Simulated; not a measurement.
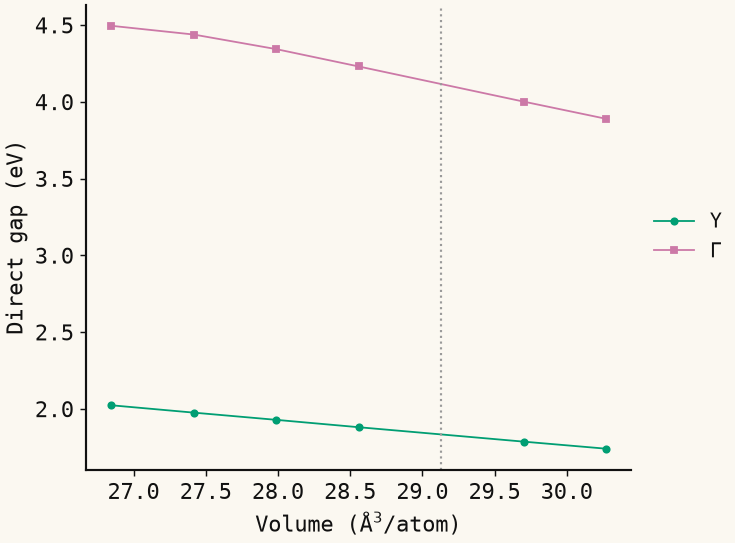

Direct gap at each named k point. In reduced coordinates of the cell that was run, Y is (0, 0, −0.5). One run is left out (dotted line).

System: InSe, space group C2/m (No. 12), 4 atoms in the primitive cell. The cell is scaled at fixed shape and fractional positions. At 28.56 Å³/atom, a = 6.18 Å, b = 6.18 Å, c = 5.07 Å, α = 108.68°, β = 108.68°, γ = 38.85°. Level of theory: r2SCAN, built-in PAW, no spin polarisation, no spin-orbit coupling, 7×7×6 k mesh, 500 eV cutoff, Fermi-Dirac smearing of 0.05 eV.

```csv
volume,Y (eV),Γ (eV)
26.85 Å³/atom,2.02,4.50
27.42 Å³/atom,1.98,4.44
27.99 Å³/atom,1.93,4.34
28.56 Å³/atom,1.88,4.23
29.70 Å³/atom,1.79,4.00
30.27 Å³/atom,1.74,3.89
```

### Estimate the values at 29.13 Å³/atom.

Fits through the other points against the logarithm of the volume give 1.83 eV at Y (a straight line) and 4.13 eV at Γ (a parabola). The run itself gives 1.83 and 4.12 eV, within 0.01 eV of the estimates.

The smallest gap over all k points computed is 1.63, 1.59, 1.55, 1.51, 1.47, 1.42 and 1.38 eV in turn; it lies up to 0.40 eV under the lowest value plotted. Spin-orbit coupling is left out, which matters for In and Se. The PAW data sets were made with another functional. LDA, GGA and most meta-GGA functionals understate gaps. The cell comes from a database of computed structures, and whether it is the stable form of this composition wasn't checked.

Wall times with 4 atoms in the input: r2SCAN single point (6 runs), 9.6 to 12 s each on 2 threads of Intel Xeon 6975P-C (Granite Rapids); r2SCAN band structure, 41 s on one thread of Intel Xeon at 2.3 GHz. Launch command of the longest: `dft run input.yaml --threads 1 --pin off --max-ram 3584MiB --backend cpu --events-out ev --progress --plain --runs-dir out`. Each time covers all that its run computed. The hosts were shared, and the program was a development build.
